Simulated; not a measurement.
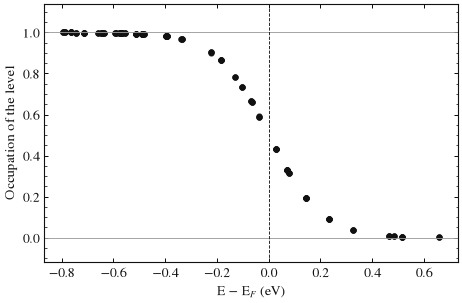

Occupations of the one-electron levels of the k mesh against their energy, from a run on Cr₂CuSe₄, space group Cm (No. 8), 14 atoms in the cell, with the program.

### Which smearing scheme was used (Fermi-Dirac, Gaussian, Methfessel-Paxton or cold), and about what width?

Fermi-Dirac smearing with a width of 0.1 eV. The occupations stay between 0 and 1 and have long exponential tails; the slope at the Fermi level is 1/(4 × width).

The run behind this (14 atoms in its input) took 41 min of wall time on one thread of Arm Neoverse V2. The host was shared with other jobs. The program was a development build.
